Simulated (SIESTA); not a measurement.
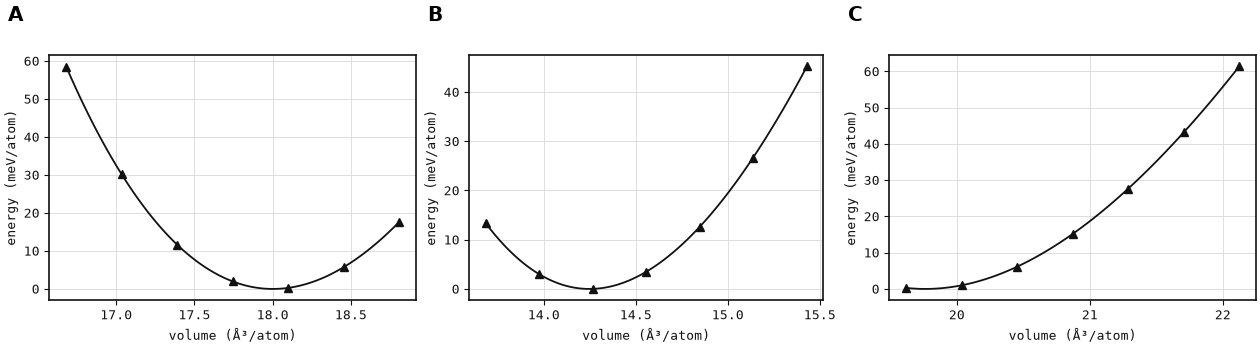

Each panel shows the energy against volume for one of these solids: CdS, Fm-3m (No. 225); CuAu, P4/mmm (No. 123); WS₂, R3m (No. 160).

How it was computed, with SIESTA 5.4.2: DFT in numerical atomic orbitals with pseudopotentials, no spin polarisation; energies at scaled volumes of the given cell, shape and fractions fixed, counted from the fit's minimum, third-order Birch-Murnaghan fit. Level: PBEsol.

Question: Which panel belongs to which solid?

Answer: A is WS₂ (energy from 0.29 meV/atom to 58.52 meV/atom, V0 18 Å³/atom, B0 169 GPa); B is CuAu (energy from 0.03 meV/atom to 45.21 meV/atom, V0 14.25 Å³/atom, B0 176 GPa); C is CdS (energy from 0.30 meV/atom to 61.36 meV/atom, V0 19.76 Å³/atom, B0 87 GPa).

For CdS, limits of the calculation: mulliken charges of long orbitals.

For CuAu, limits of the calculation: mulliken charges of long orbitals; short basis over semicore shells; spin-orbit coupling left out, heavy elements; shape and atomic fractions are frozen while scaling, which makes layered, chain and framework solids too stiff.

For WS₂, limits of the calculation: mulliken charges of long orbitals; short basis over semicore shells; shape and atomic fractions are frozen while scaling, which makes layered, chain and framework solids too stiff.

Wall-clock times, where recorded: PBEsol single point (6 runs, 3 atoms), 3.6 to 3.9 min each; PBEsol equation of state (3 runs, 2 to 3 atoms), 3.1 to 26 min each. They ran on one thread of Arm Neoverse V1 or Arm Neoverse V2. Each time covers all that its run computed. The hosts were shared, so the times are rough.
